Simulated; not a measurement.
# Run report: WO₂, geometry relaxation (part 1 of 2)

WO₂ (P2₁/c, 12 atoms in the cell), computed with DFT, PBE, plane-wave PAW, default files, scalar-relativistic, frozen cores, spin-polarised.

Its volume is 0.98 times that of the source entry. It belongs to a series of runs on one base structure; here: volume scaled by 0.98, ions relaxed.

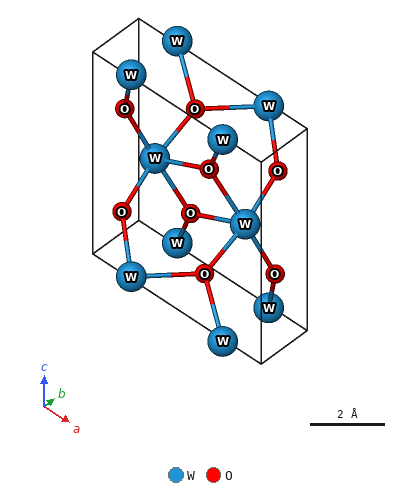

**Figure 1.** The starting structure (ball-and-stick view of the cell of the calculation, seen slightly off an axis). Near neighbours in the crystal (not all of them lie inside the picture): W has 6 O at 1.95 to 2.06 Å and 1 W at 2.47 Å; O has 3 W at 1.95 to 2.06 Å.

Input file:
```yaml
crystal:
  lattice:
    - [5.5394700132, 0.0, 0.0]
    - [0.0, 4.8657224993, 0.0]
    - [-2.8706520492, 0.0, 4.838960594]
  atoms:
    - { symbol: W, position: [0.2304166323, 0.9933541957, 0.0144174713], spin: 2.0 }
    - { symbol: W, position: [0.7695833677, 0.4933541957, 0.4855825287], spin: 2.0 }
    - { symbol: W, position: [0.7695833677, 0.0066458043, 0.9855825287], spin: 2.0 }
    - { symbol: W, position: [0.2304166323, 0.5066458043, 0.5144174713], spin: 2.0 }
    - { symbol: O, position: [0.1134803462, 0.219991887, 0.2350890137] }
    - { symbol: O, position: [0.8865196538, 0.719991887, 0.2649109863] }
    - { symbol: O, position: [0.8865196538, 0.780008113, 0.7649109863] }
    - { symbol: O, position: [0.1134803462, 0.280008113, 0.7350890137] }
    - { symbol: O, position: [0.3906272388, 0.6983194248, 0.2974873927] }
    - { symbol: O, position: [0.6093727612, 0.1983194248, 0.2025126073] }
    - { symbol: O, position: [0.6093727612, 0.3016805752, 0.7025126073] }
    - { symbol: O, position: [0.3906272388, 0.8016805752, 0.7974873927] }
magnetization:
  spin_polarized: true
kpoints:
  mp_grid: { grid: [8, 8, 8] }
scf:
  occupations: { method: fermi_dirac, width: 0.05 }
hamiltonian:
  xc: pbe
  pseudopotentials: { kind: paw, frozen_core: stored }
output:
  forces: true
  stress: true
  populations: true
  efg: { quadrupole_moments_barn: { O: -0.02558 } }
relax:
  f_tol: 0.02
  max_steps: 60
```

Run on 4 threads of Intel Xeon (Granite Rapids), 64 GiB of memory available, shared host.

Launched with:
```bash
dft run input.yaml --threads 4 --pin off --max-ram 8192MiB --backend cpu --events-out ev --progress --plain --runs-dir out
```

Output:
```
Warning: output.stress: scf.convergence.dr2_threshold = 1e-7 eV (the SCF's general default) is looser than the 1.2e-9 eV advised for a printed stress (1e-10 eV for each atom of the cell: 12). What an SCF threshold leaves in a stress goes as its square root, and in the free energy as the threshold itself, and one threshold admits the most on a small cell: of the crystals measured, under no hybrid functional and no lock of the moments, on runs that ended without the residual-converged pass, on stresses that held no estimate of that error, the worst erred by over 100 MPa in a component at 1e-7 eV an atom and by under 5 at 1e-10. Every solve of this run answers to scf.convergence.dr2_threshold, and the tensor of one is reported: a single SCF on the reported geometry and on this run's grids (its basis.xc_grid and basis.ecutrho_ratio typed), with scf.convergence.dr2_threshold at 1.2e-9 eV or tighter, prints it and tightens no other solve. Else set scf.convergence.dr2_threshold to 1.2e-9 eV or tighter. The threshold is an SCF's pass mark: one that does not reach it within its budget of iterations ends unconverged, or closes short of it on a stop that the run arms, and scf.convergence.dr2_threshold's page says what that costs each kind of run
W: output.efg is read without spin–orbit coupling, which moves field gradients at and beside such atoms by some per cent and up to a factor of two; PAW files take it under magnetization.noncollinear and magnetization.spin_orbit
Engine: dft, x86_64-unknown-linux-gnu
Pseudopotentials: kind: paw
Pseudopotential: W, paw, valence charge 14, recommended cutoff 420 eV (normal), W.paw
Pseudopotential: O, paw, valence charge 6, recommended cutoff 420 eV (normal), O.paw
Functional definition: PBE
  parameter kappa = 0.804
  parameter beta = 0.06672455060314922
  exchange = pbe_x(kappa = kappa, mu = beta*pi^2/3)
  correlation = pbe_c(beta = beta)
Crystal: 12 atoms, lattice volume = 130.427 Å³
Basis set: ecut = 420 eV, 2547 PW (Γ), exchange–correlation on 80×72×80 points (8 copies of the dense FFT grid, shifted against one another)
Bands: 68, of which v1, the nominal top of the filled ones, is band 52 counted from 1 (51 counted from 0)
Symmetry: 4 space group operations
Space group: P21/c (ITA 14), of the structure as read, at distance tolerance 5.1e-5 Å
Magnetic group: BNS 14.75 (UNI 82), of the structure as read, at distance tolerance 5.1e-5 Å
k-points: 170 of 512
Non-local potential: W, projectors of the file, l = 0: 3, l = 1: 2, l = 2: 2, l = 3: 1
Non-local potential: O, projectors of the file, l = 0: 2, l = 1: 2, l = 2: 1
PAW form: soft (Blöchl's): semilocal exchange-correlation on the pseudo side does not see the compensation charge
PAW one-centre angular grid: W, 590 points (default); XC on 64 Gauss nodes
PAW one-centre angular grid: O, 110 points (default); XC on 64 Gauss nodes
Initial density: superposition of atomic densities (chi_scale 0.1, normalization cell, long waves kept (reshape's long-wave potential 0.00 eV rms))
Starting moments: Σ|m| = 8 μB on 4 of 12 sites
Initial wavefunctions: pseudopotential atomic-orbital guess
Functional: x = pbe(κ = 0.804, μ = 0.2195149727645171), c = pbe(β = 0.06672455060314922)
SCF iter   1: F=—  HF=-46082.518061 eV  |F-HF|=—  |Δ(HF+E_count)|=         —  Δρ=6.77e-2 (↑6.77e-2 ↓6.66e-2)  dr2=1.82e1  dr2_m=1.07e0  M=3.135 μB ∫|m|=3.856 μB  β_m=0.30  ethr=3.10e-3  ⟨swp⟩=6.0  Hψ=88592  notcnv=0  defer=46
Mixer restart at iter 1: flushing history
preconditioner: auto → Kerker (q_TF=auto, 2.627 Å⁻¹)  [metal: Δε(μ)=0.001 eV  Ē_g=13.343 eV  σ=0.050 eV  W_gap=0.01  n_scr=44 (ndim 8)  ℏωp=27.6 eV  f_vac=0.000  D(μ)=5.35/eV (n_scr^D=46)]
spin=Collinear: Kerker preconditioning applied to the charge; magnetization (m = ρ↑ − ρ↓) channel mixes plain (no charge-response kernel on spin).
SCF iter   2: F=—  HF=-46080.040890 eV  |F-HF|=—  |Δ(HF+E_count)|=    2.48e0  Δρ=4.26e-2 (↑4.26e-2 ↓3.99e-2)  dr2=5.53e0  dr2_m=7.19e-1  M=2.391 μB ∫|m|=3.208 μB  β_m=0.48  ethr=3.10e-3  ⟨swp⟩=2.0  Hψ=39892  notcnv=0  defer=2047
SCF iter   3: F=—  HF=-46080.559068 eV  |F-HF|=—  |Δ(HF+E_count)|=   5.18e-1  Δρ=1.98e-2 (↑1.95e-2 ↓1.98e-2)  dr2=5.91e-1  dr2_m=2.50e-1  M=1.061 μB ∫|m|=1.887 μB  β_m=0.74  ethr=3.10e-3  ⟨swp⟩=2.3  Hψ=39886  notcnv=0  defer=2087
SCF iter   4: F=—  HF=-46081.669786 eV  |F-HF|=—  |Δ(HF+E_count)|=    1.11e0  Δρ=5.03e-3 (↑4.74e-3 ↓5.03e-3)  dr2=4.80e-2  dr2_m=2.29e-2  M=0.155 μB ∫|m|=0.482 μB  β_m=0.87  ethr=5.68e-4  ⟨swp⟩=2.2  Hψ=38735  notcnv=0  defer=2212
SCF iter   5: F=—  HF=-46081.720191 eV  |F-HF|=—  |Δ(HF+E_count)|=         —  Δρ=1.77e-3 (↑1.77e-3 ↓1.61e-3)  dr2=6.92e-3  dr2_m=2.57e-3  M=0.012 μB ∫|m|=0.089 μB  β_m=0.87  ethr=4.61e-5  ⟨swp⟩=2.0  Hψ=38940  notcnv=0  defer=2718
Mixer restart at iter 5: flushing history
SCF iter   6: F=—  HF=-46081.722697 eV  |F-HF|=—  |Δ(HF+E_count)|=   2.51e-3  Δρ=8.63e-4 (↑6.51e-4 ↓8.63e-4)  dr2=2.51e-3  dr2_m=3.90e-4  M=0.004 μB ∫|m|=0.038 μB  β_m=0.93  ethr=6.65e-6  ⟨swp⟩=2.0  Hψ=34234  notcnv=0  defer=2718
SCF iter   7: F=—  HF=-46081.724007 eV  |F-HF|=—  |Δ(HF+E_count)|=   1.31e-3  Δρ=4.41e-4 (↑4.41e-4 ↓4.05e-4)  dr2=9.81e-4  dr2_m=1.72e-6  M=-0.000 μB ∫|m|=0.003 μB  β_m=0.83  ethr=2.41e-6  ⟨swp⟩=2.0  Hψ=33688  notcnv=0  defer=2718
SCF iter   8: F=—  HF=-46081.724024 eV  |F-HF|=—  |Δ(HF+E_count)|=   1.68e-5  Δρ=1.59e-4 (↑1.59e-4 ↓1.43e-4)  dr2=1.04e-4  dr2_m=1.03e-5  M=-0.001 μB ∫|m|=0.005 μB  β_m=0.92  ethr=9.43e-7  ⟨swp⟩=2.0  Hψ=34546  notcnv=0  defer=2718
SCF iter   9: F=—  HF=-46081.724076 eV  |F-HF|=—  |Δ(HF+E_count)|=   5.19e-5  Δρ=1.07e-4 (↑1.07e-4 ↓7.02e-5)  dr2=3.14e-5  dr2_m=1.41e-6  M=-0.000 μB ∫|m|=0.002 μB  β_m=0.81  ethr=9.96e-8  ⟨swp⟩=2.0  Hψ=35129  notcnv=0  defer=2718
SCF iter  10: F=—  HF=-46081.724075 eV  |F-HF|=—  |Δ(HF+E_count)|=   1.00e-6  Δρ=2.36e-5 (↑1.93e-5 ↓2.36e-5)  dr2=8.87e-7  dr2_m=3.85e-7  M=0.000 μB ∫|m|=0.001 μB  β_m=0.90  ethr=3.02e-8  ⟨swp⟩=2.0  Hψ=33122  notcnv=0  defer=2718
SCF iter  11: F=—  HF=-46081.724076 eV  |F-HF|=—  |Δ(HF+E_count)|=   8.39e-7  Δρ=4.08e-6 (↑3.78e-6 ↓4.08e-6)  dr2=1.03e-7  dr2_m=4.11e-9  M=0.000 μB ∫|m|=0.000 μB  β_m=0.95  ethr=8.53e-10  ⟨swp⟩=2.0  Hψ=36839  notcnv=0  defer=2718
SCF iter  12: F=-46081.724076 eV  HF=-46081.724076 eV  |F-HF|=7.92e-9  |Δ(HF+E_count)|=   6.04e-8  Δρ=1.36e-6 (↑1.33e-6 ↓1.36e-6)  dr2=1.90e-8  dr2_m=1.08e-10  M=0.000 μB ∫|m|=0.000 μB  ethr=9.93e-11  ⟨swp⟩=1.0  Hψ=57077  notcnv=0
WARN: the starting moments were not kept: the SCF closed with an absolute magnetisation of 1.6e-5 μB, where they sum to 8 μB in size (4 sites). That is at most 0.1 of that sum. Measured as dr2_m measures the in/out step, that magnetisation stands 2.3e-11 eV from none, at or under the dr2_threshold of 1.0e-5 eV: it is no larger than a step whose dr2_m would equal this threshold. The system may hold no moment; this SCF shows only that its start led to no more than that. To try another start: raise the starting moments (crystal.atoms[].spin, magnetization.per_species, magnetization.initial_magnetization, or on a non-collinear deck that types none of these the spinor_matrix: blocks that start its atoms; where the total moment is fixed, keep their sum and leave initial_magnetization as it is; typed ones take the place of any that the run laid by itself, positive ones on a crystal's lanthanoids without a Hubbard term where scf.initial_density.shell_occupations: [] is typed) or, if the notice of its spin-set hold's release reads "site moments contracting" or "site moments show no strong build", lengthen the hold (scf.mixing.spin_hold: { on: { confirm: 4 } }). Each may lead to a state that holds a moment. A second SCF, from the converged charge density, with the starting moments and any scf.initial_density.shell_occupations laid on it anew, would have followed, and was not run: the deck does not ask for one (magnetization.retry_lost_moments is false, the default). To let it run, set magnetization.retry_lost_moments: true and run the deck again, where that key's refused combinations let it; where memory then withholds it, that run's warning says so.
SCF 1 converged in 12 iterations: F = -46081.724076 eV  dr2 = 1.90e-8
  greatest PAW one-centre occupation: 1.000 electrons in one spin orbital (limit 2), on the W atom at site 3 (counted from 0), in its partial waves of l = 0
relax step   1: F+E_penalty+E_count = -46081.72407597 eV  Δ(F+E_penalty+E_count) = +0.000e0 eV  max|allowed force component| = 1.593e-1 eV/Å  Δτ_max = 0.0000 Å  (12 SCF iters, dr2 threshold 1.00e-5 eV, accepted)
Initial density: handed on by an earlier stage of this run
Starting moments: Σ|m| = 8 μB on 4 of 12 sites; this step starts from the density that it was given
Initial wavefunctions: those handed on with the density
iter 1 solved again at ethr=4.07e-7 eV; its pass at ethr=3.10e-3 eV (dr2=4.23e-4 eV) is discarded
SCF iter   1: F=—  HF=-46081.725960 eV  |F-HF|=—  |Δ(HF+E_count)|=         —  Δρ=4.90e-4 (↑4.82e-4 ↓4.90e-4)  dr2=4.44e-4  dr2_m=1.25e-4  M=-0.000 μB ∫|m|=0.005 μB  β_m=0.65  ethr=4.07e-7  ⟨swp⟩=2.0  Hψ=65179  notcnv=0  defer=2730
preconditioner: auto → Kerker (q_TF=auto, 2.390 Å⁻¹)  [metal: Δε(μ)=0.032 eV  Ē_g=12.437 eV  σ=0.050 eV  W_gap=0.16  n_scr=26 (ndim 8)  ℏωp=27.6 eV  f_vac=0.040  D(μ)=1.52/eV (n_scr^D=8)]
spin=Collinear: Kerker preconditioning applied to the charge; magnetization (m = ρ↑ − ρ↓) channel mixes plain (no charge-response kernel on spin).
SCF iter   2: F=—  HF=-46081.725979 eV  |F-HF|=—  |Δ(HF+E_count)|=   1.87e-5  Δρ=2.12e-4 (↑2.08e-4 ↓2.12e-4)  dr2=1.18e-4  dr2_m=2.06e-5  M=-0.000 μB ∫|m|=0.002 μB  β_m=0.65  ethr=4.07e-7  ⟨swp⟩=2.0  Hψ=35542  notcnv=0  defer=2732
SCF iter   3: F=—  HF=-46081.725992 eV  |F-HF|=—  |Δ(HF+E_count)|=   1.36e-5  Δρ=5.31e-5 (↑5.31e-5 ↓4.87e-5)  dr2=1.30e-5  dr2_m=7.99e-8  M=-0.000 μB ∫|m|=0.000 μB  β_m=0.71  ethr=1.14e-7  ⟨swp⟩=2.0  Hψ=32436  notcnv=0  defer=2732
SCF iter   4: F=—  HF=-46081.725993 eV  |F-HF|=—  |Δ(HF+E_count)|=   7.97e-7  Δρ=2.60e-5 (↑2.37e-5 ↓2.60e-5)  dr2=4.63e-6  dr2_m=5.55e-8  M=-0.000 μB ∫|m|=0.000 μB  β_m=0.79  ethr=1.25e-8  ⟨swp⟩=2.2  Hψ=33836  notcnv=0  defer=2732
iter 5 did not close the SCF: its close was put off for a magnetic moment that had not settled (scf_convergence_deferred on its scf_iter line)
SCF iter   5: F=-46081.725993 eV  HF=-46081.725993 eV  |F-HF|=2.12e-7  |Δ(HF+E_count)|=   1.16e-7  Δρ=1.35e-5 (↑1.35e-5 ↓1.26e-5)  dr2=8.75e-7  dr2_m=4.20e-9  M=0.000 μB ∫|m|=0.000 μB  β_m=0.80  ethr=1.53e-9  ⟨swp⟩=3.0  Hψ=80718  notcnv=0
SCF iter   6: F=-46081.725993 eV  HF=-46081.725993 eV  |F-HF|=2.91e-7  |Δ(HF+E_count)|=   8.34e-8  Δρ=8.75e-6 (↑8.75e-6 ↓8.66e-6)  dr2=4.41e-7  dr2_m=4.33e-10  M=0.000 μB ∫|m|=0.000 μB  ethr=8.42e-10  ⟨swp⟩=2.0  Hψ=69120  notcnv=0
the starting moments were not kept: the SCF closed with an absolute magnetisation of 1.9e-5 μB, where they sum to 8 μB in size (4 sites). That is at most 0.1 of that sum. Measured as dr2_m measures the in/out step, that magnetisation stands 2.5e-11 eV from none, at or under the dr2_threshold of 1.6e-6 eV: it is no larger than a step whose dr2_m would equal this threshold.
SCF 2 converged in 6 iterations: F = -46081.725993 eV  dr2 = 4.41e-7
relax step   2: F+E_penalty+E_count = -46081.72599296 eV  Δ(F+E_penalty+E_count) = -1.917e-3 eV  max|allowed force component| = 3.045e-2 eV/Å  Δτ_max = 0.0041 Å  (6 SCF iters, dr2 threshold 1.59e-6 eV, accepted)
SCF iter   1: F=—  HF=-46081.726797 eV  |F-HF|=—  |Δ(HF+E_count)|=         —  Δρ=3.91e-4 (↑3.87e-4 ↓3.91e-4)  dr2=5.51e-4  dr2_m=6.40e-6  M=-0.000 μB ∫|m|=0.001 μB  β_m=0.65  ethr=9.93e-6  ⟨swp⟩=2.2  Hψ=42338  notcnv=0  defer=2759
preconditioner: auto → Kerker (q_TF=auto, 2.390 Å⁻¹)  [metal: Δε(μ)=0.037 eV  Ē_g=12.434 eV  σ=0.050 eV  W_gap=0.18  n_scr=26 (ndim 8)  ℏωp=27.6 eV  f_vac=0.040  D(μ)=1.51/eV (n_scr^D=8)]
spin=Collinear: Kerker preconditioning applied to the charge; magnetization (m = ρ↑ − ρ↓) channel mixes plain (no charge-response kernel on spin).
SCF iter   2: F=—  HF=-46081.726684 eV  |F-HF|=—  |Δ(HF+E_count)|=   1.13e-4  Δρ=1.90e-4 (↑1.89e-4 ↓1.90e-4)  dr2=1.44e-4  dr2_m=1.04e-6  M=-0.000 μB ∫|m|=0.000 μB  β_m=0.65  ethr=5.30e-7  ⟨swp⟩=1.0  Hψ=27146  notcnv=0  defer=2759
SCF iter   3: F=—  HF=-46081.726653 eV  |F-HF|=—  |Δ(HF+E_count)|=   3.17e-5  Δρ=4.30e-5 (↑4.29e-5 ↓4.30e-5)  dr2=4.67e-6  dr2_m=2.00e-8  M=0.000 μB ∫|m|=0.000 μB  β_m=0.74  ethr=1.39e-7  ⟨swp⟩=2.0  Hψ=31164  notcnv=0  defer=2759
SCF iter   4: F=—  HF=-46081.726655 eV  |F-HF|=—  |Δ(HF+E_count)|=   2.52e-6  Δρ=1.41e-5 (↑1.40e-5 ↓1.41e-5)  dr2=8.16e-7  dr2_m=2.44e-9  M=0.000 μB ∫|m|=0.000 μB  β_m=0.85  ethr=4.49e-9  ⟨swp⟩=2.0  Hψ=34139  notcnv=0  defer=2759
SCF iter   5: F=—  HF=-46081.726656 eV  |F-HF|=—  |Δ(HF+E_count)|=   7.02e-7  Δρ=5.28e-6 (↑5.28e-6 ↓5.25e-6)  dr2=1.15e-7  dr2_m=1.74e-11  M=-0.000 μB ∫|m|=0.000 μB  β_m=0.92  ethr=7.84e-10  ⟨swp⟩=2.0  Hψ=33808  notcnv=0  defer=2759
SCF iter   6: F=-46081.726656 eV  HF=-46081.726656 eV  |F-HF|=5.87e-8  |Δ(HF+E_count)|=   4.76e-8  Δρ=4.08e-6 (↑4.08e-6 ↓4.07e-6)  dr2=8.61e-8  dr2_m=1.22e-12  M=-0.000 μB ∫|m|=0.000 μB  ethr=9.62e-11  ⟨swp⟩=4.6  Hψ=66184  notcnv=0
the starting moments were not kept: the SCF closed with an absolute magnetisation of 9.0e-7 μB, where they sum to 8 μB in size (4 sites). That is at most 0.1 of that sum. Measured as dr2_m measures the in/out step, that magnetisation stands 3.8e-14 eV from none, at or under the dr2_threshold of 1.0e-7 eV: it is no larger than a step whose dr2_m would equal this threshold.
SCF 3 converged in 6 iterations: F = -46081.726656 eV  dr2 = 8.61e-8
relax step   3: F+E_penalty+E_count = -46081.72665588 eV  Δ(F+E_penalty+E_count) = -6.629e-4 eV  max|allowed force component| = 1.765e-2 eV/Å  Δτ_max = 0.0075 Å  (6 SCF iters, accepted)
```

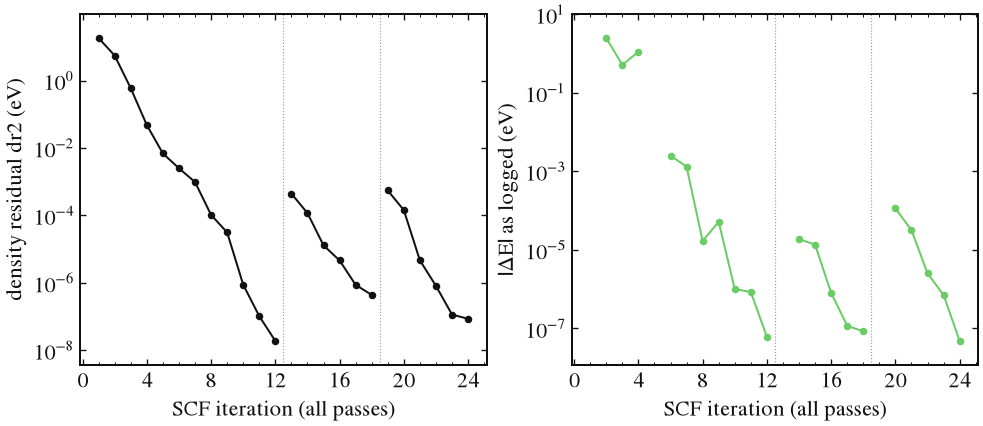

**Figure 2.** Convergence of the self-consistent field: density residual dr2 and size of the energy change against the SCF iteration. The dotted lines part the SCF passes of the relaxation: geometry steps, rejected trials and re-solves on a re-selected basis. The passes take 12, 6 and 6 iterations.

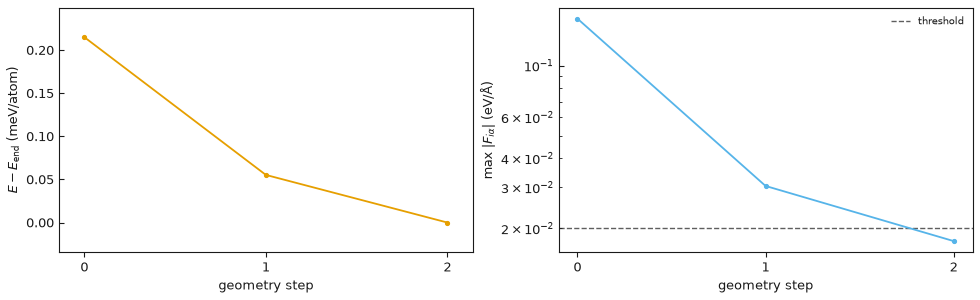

**Figure 3.** Progress of the relaxation, step by step (the first geometry is step 0 here and step 1 in the log). After 2 geometry steps the energy has fallen by 0.2 meV per atom. Largest force component: 0.16 eV/Å at the start, 0.018 eV/Å at the end. The largest moves, 0.011 Å, are those of O5, O6, O7 and O8. By element the largest moves are O 0.011 Å, W 0.003 Å. The cell stays as it was. Distances before and after: W1–O7 1.987 → 1.992 Å, W1–W3 2.475 → 2.480 Å. The space group stays P2_1/c (No. 14). (Atoms are counted from 1 in the order of the input.)

```
NSCF: frozen V_eff on 170 k-points
the band table was solved once a step of the walk had ended and its energy, with any forces and stress, was formed, with the checks that follow a solve (112142 applications of the Hamiltonian). They found nothing against the state; the energy, forces and stress were not computed again (output.eigenvalues in the input reference)
SCF converged after 6 iterations
Magnetization: -0.0000 μB (52.0000 up, 52.0000 down)
Absolute magnetization: 0.0000 μB (∫|ρ↑−ρ↓|, with the PAW one-centre terms)
Spin contamination: 0.0000 ħ² per cell (⟨S²⟩ above its minimum at these occupations)
Per-site moments (μB) at R_I (Å): [(-1.2586792768320906e-8, 0.8036268183540101), (-1.258679288031431e-8, 0.8036268183540103), (-1.2586792752420001e-8, 0.8036268183540101), (-1.2586792850071031e-8, 0.8036268183540106), (-5.0585094940503736e-9, 0.8036268183540106), (-5.058509671870778e-9, 0.8036268183540101), (-5.0585095648546335e-9, 0.8036268183540103), (-5.058509614468236e-9, 0.8036268183540101), (9.697635599234714e-9, 0.8179534109360547), (9.697635778352933e-9, 0.8179534109360546), (9.697635615343464e-9, 0.8179534109360546), (9.697635758264063e-9, 0.8179534109360543)]
Free energy (F): -46081.726656 eV
```

The run behind this (12 atoms in its input) needed 1.8 min on 4 threads of Intel Xeon 6975P-C (Granite Rapids). The machine was shared, and the program was a development build.
